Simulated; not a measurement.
## What a change does: single-point calculation on NbW

System: NbW (2 atoms in the cell).
Method of run A: DFT PBEsol, scalar-relativistic, plane waves, PAW, no spin polarisation.

The structure derives from a Materials Project entry. Text and figures count atoms from 1; the logs count them from 0 in places.

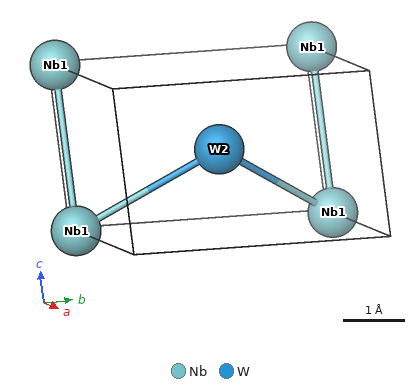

**Figure 1.** The structure as given in the input (ball-and-stick view of the cell of the calculation, set on other vectors, seen slightly off an axis; atoms are numbered from 1 in the order of the input).

Input, run A:
```yaml
crystal:
  lattice:
    - [1.61742925, -2.2736268592, 0.0]
    - [1.61742925, 2.2736268592, 0.0]
    - [0.0, 0.0, 4.5984946638]
  atoms:
    - { symbol: Nb, position: [0.107517514, 0.0, 0.0] }
    - { symbol: W, position: [0.5, 0.5, 0.5] }
basis:
  ecutwfc: 420
kpoints:
  mp_grid: { grid: [18, 18, 10] }
hamiltonian:
  xc: pbesol
scf:
  occupations: { method: gaussian, width: 0.15 }
output:
  forces: true
  stress: true
  eigenvalues: true
```

Command:
```bash
dft run input.yaml --threads 1 --pin off --max-ram 1228MiB --backend cpu --events-out ev --progress --plain --runs-dir out
```

Hardware: 1 thread of an Arm (aarch64) CPU, shared host.

Output, shortened to warnings, some set-up lines, iterations and results (run A):
```
Basis set: ecut = 420 eV, 649 PW (Γ), exchange–correlation on 40×40×64 points (8 copies of the dense FFT grid, shifted against one another)
Symmetry: 2 space group operations
k-points: 984 of 3240 (time reversal used)
Initial density: superposition of atomic densities (neutral atoms: chi_scale 0, normalization atom), corrected by the library's trained network
[...]
SCF iter   1: F=—  HF=-14751.850381 eV  |F-HF|=—  |Δ(HF+E_count)|=         —  Δρ=4.70e-3  dr2=9.26e-3  ethr=1.77e-3  ⟨swp⟩=5.0  Hψ=76358  notcnv=0
SCF iter   2: F=—  HF=-14751.850592 eV  |F-HF|=—  |Δ(HF+E_count)|=   2.11e-4  Δρ=3.09e-3  dr2=5.56e-3  ethr=3.43e-5  ⟨swp⟩=1.7  Hψ=27831  notcnv=0
SCF iter   3: F=—  HF=-14751.849960 eV  |F-HF|=—  |Δ(HF+E_count)|=   6.32e-4  Δρ=4.57e-4  dr2=7.57e-5  ethr=2.06e-5  ⟨swp⟩=1.7  Hψ=18896  notcnv=0
SCF iter   4: F=—  HF=-14751.849932 eV  |F-HF|=—  |Δ(HF+E_count)|=   2.75e-5  Δρ=1.37e-4  dr2=7.03e-6  ethr=2.80e-7  ⟨swp⟩=2.1  Hψ=27228  notcnv=0
SCF iter   5: F=—  HF=-14751.849932 eV  |F-HF|=—  |Δ(HF+E_count)|=   4.02e-7  Δρ=3.79e-5  dr2=4.52e-7  ethr=2.60e-8  ⟨swp⟩=1.7  Hψ=22954  notcnv=0
SCF iter   6: F=-14751.849932 eV  HF=-14751.849932 eV  |F-HF|=1.19e-8  |Δ(HF+E_count)|=   5.75e-8  Δρ=6.61e-6  dr2=1.67e-8  ethr=3.70e-10  ⟨swp⟩=5.3  Hψ=60387  notcnv=0
SCF 1 converged in 6 iterations: F = -14751.849932 eV  dr2 = 1.67e-8
SCF converged after 6 iterations
Free energy (F): -14751.849932 eV
Harris-Foulkes:  -14751.849932 eV  (|F-HF|=1.19e-8)
Internal energy: -14751.832859 eV  (E = F + TS)
E sigma→0 (E₀):  -14751.841395 eV
Entropy (-TS):   -0.017073 eV (-8.536 meV/atom)
Fermi energy:    19.694415 eV
--- Per-component energies (eV) ---
  E_band       = -156.603130
  E_kinetic    = 845.007526
  E_local      = -1312.931385  (includes V_loc(G=0)·N_el)
  E_nonlocal   = 125.135347
  E_hartree    = 436.575179
  E_xc         = -439.514834
  E_vxc        = -450.945015  (∫ρ·V_xc dr)
  E_paw        = -11453.843332  (= ΣΔE_a)
  E_vpaw       = -236.018589  (= ΣTr[D̂ρ^β])
  E_aug_tail   = -0.000058  (compensation charges beyond the density's cutoff)
  E_ewald      = -2952.671804
  E_core_change = 0.410501  (= ΣΔE_core)
  E_smearing   = -0.017073  (= −TS)
  E_closure    = 0.000000  (closes the sum)
  Σ components = -14751.849932   (vs F -14751.849932, Δ=0.00e0)
--- Forces (eV/Å), atoms counted from 1 ---
  atom   1  Nb    -1.01615835     1.20297100     0.00000000
  atom   2  W      1.01616649    -1.20297171     0.00000000
  max |Σ_I F_I| component: 8.14e-6 eV/Å
--- Stress (GPa, compression-positive) ---
       -5.428382       1.362706       0.000000
        1.362706      -8.145978       0.000000
        0.000000       0.000000       0.052550
  P = ⅓ Tr σ = -4.5073 GPa (-45.073 kbar)
```

For run B the input was changed thus:
```diff
-    - { symbol: Nb, position: [0.107517514, 0.0, 0.0] }
+    - { symbol: Nb, position: [-0.0806381355, 0.0, 0.0] }
```

What does this change do to the results?

With the same functional and potentials, run B lies 53.7 meV per atom lower. The pressure goes from −4.51 to −5.43 GPa. The largest force goes from 1.575 to 1.284 eV/Å. The number of SCF iterations is the same.

Output, shortened to warnings, some set-up lines, iterations and results (run B):
```
Basis set: ecut = 420 eV, 649 PW (Γ), exchange–correlation on 40×40×64 points (8 copies of the dense FFT grid, shifted against one another)
Symmetry: 2 space group operations
k-points: 984 of 3240 (time reversal used)
Initial density: superposition of atomic densities (neutral atoms: chi_scale 0, normalization atom), corrected by the library's trained network
[...]
SCF iter   1: F=—  HF=-14751.957527 eV  |F-HF|=—  |Δ(HF+E_count)|=         —  Δρ=4.18e-3  dr2=7.64e-3  ethr=1.77e-3  ⟨swp⟩=5.0  Hψ=76322  notcnv=0
SCF iter   2: F=—  HF=-14751.957914 eV  |F-HF|=—  |Δ(HF+E_count)|=   3.88e-4  Δρ=2.78e-3  dr2=4.72e-3  ethr=2.83e-5  ⟨swp⟩=1.6  Hψ=27976  notcnv=0
SCF iter   3: F=—  HF=-14751.957420 eV  |F-HF|=—  |Δ(HF+E_count)|=   4.95e-4  Δρ=4.45e-4  dr2=7.32e-5  ethr=1.75e-5  ⟨swp⟩=1.7  Hψ=18744  notcnv=0
SCF iter   4: F=—  HF=-14751.957391 eV  |F-HF|=—  |Δ(HF+E_count)|=   2.87e-5  Δρ=1.29e-4  dr2=5.73e-6  ethr=2.71e-7  ⟨swp⟩=2.0  Hψ=27979  notcnv=0
SCF iter   5: F=—  HF=-14751.957391 eV  |F-HF|=—  |Δ(HF+E_count)|=   1.17e-7  Δρ=3.39e-5  dr2=3.23e-7  ethr=2.12e-8  ⟨swp⟩=1.7  Hψ=21818  notcnv=0
SCF iter   6: F=-14751.957391 eV  HF=-14751.957391 eV  |F-HF|=9.19e-9  |Δ(HF+E_count)|=   4.79e-8  Δρ=6.10e-6  dr2=1.33e-8  ethr=3.70e-10  ⟨swp⟩=5.2  Hψ=59340  notcnv=0
SCF 1 converged in 6 iterations: F = -14751.957391 eV  dr2 = 1.33e-8
SCF converged after 6 iterations
Free energy (F): -14751.957391 eV
Harris-Foulkes:  -14751.957391 eV  (|F-HF|=9.19e-9)
Internal energy: -14751.941424 eV  (E = F + TS)
E sigma→0 (E₀):  -14751.949407 eV
Entropy (-TS):   -0.015967 eV (-7.984 meV/atom)
Fermi energy:    19.661486 eV
--- Per-component energies (eV) ---
  E_band       = -156.730329
  E_kinetic    = 844.755945
  E_local      = -1310.860530  (includes V_loc(G=0)·N_el)
  E_nonlocal   = 125.012776
  E_hartree    = 435.611927
  E_xc         = -439.480259
  E_vxc        = -450.898740  (∫ρ·V_xc dr)
  E_paw        = -11453.796784  (= ΣΔE_a)
  E_vpaw       = -235.962150  (= ΣTr[D̂ρ^β])
  E_aug_tail   = -0.000058  (compensation charges beyond the density's cutoff)
  E_ewald      = -2953.594943
  E_core_change = 0.410501  (= ΣΔE_core)
  E_smearing   = -0.015967  (= −TS)
  E_closure    = 0.000000  (closes the sum)
  Σ components = -14751.957391   (vs F -14751.957391, Δ=0.00e0)
--- Forces (eV/Å), atoms counted from 1 ---
  atom   1  Nb     0.82405077    -0.98434895     0.00000000
  atom   2  W     -0.82405560     0.98434711     0.00000000
  max |Σ_I F_I| component: 4.83e-6 eV/Å
--- Stress (GPa, compression-positive) ---
       -6.106260       0.790154       0.000000
        0.790154      -7.447096       0.000000
        0.000000       0.000000      -2.731405
  P = ⅓ Tr σ = -5.4283 GPa (-54.283 kbar)
```

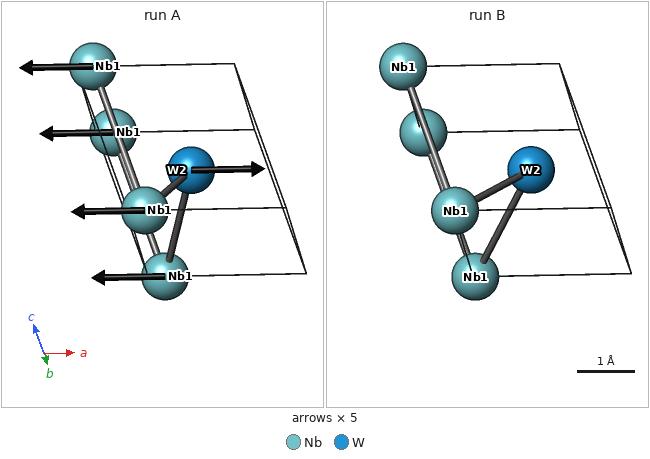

**Figure 2.** The two input geometries at one scale (ball-and-stick view of the cell of the calculation, set on other vectors, seen at an oblique angle). The black arrows on the first give the shifts of the atoms relative to the cell, magnified 5 times. The largest moves, 0.26 Å, are those of Nb1 and W2. Largest moves by element: Nb 0.26 Å, W 0.26 Å. The lattice vectors keep their values. Among the contacts that change: Nb1–W2 2.925 → 2.744 Å.

The two runs side by side:

| quantity | run A | run B |
| --- | --- | --- |
| outcome | converged | converged |
| free energy per atom (eV) | −7375.9250 | −7375.9787 |
| energy per atom, smearing taken to zero (eV) | −7375.9207 | −7375.9747 |
| gap on the mesh (eV) | 0.00 | 0.00 |
| pressure (GPa) | −4.51 | −5.43 |
| largest force (eV/Å) | 1.575 | 1.284 |
| SCF iterations | 6 | 6 |
| irreducible k-points | 984 | 984 |
| plane waves at Γ | 649 | 649 |
| wall time (shared host) | 77 s | 1.8 min |

For both runs: Spin–orbit coupling is left out, which matters for W.
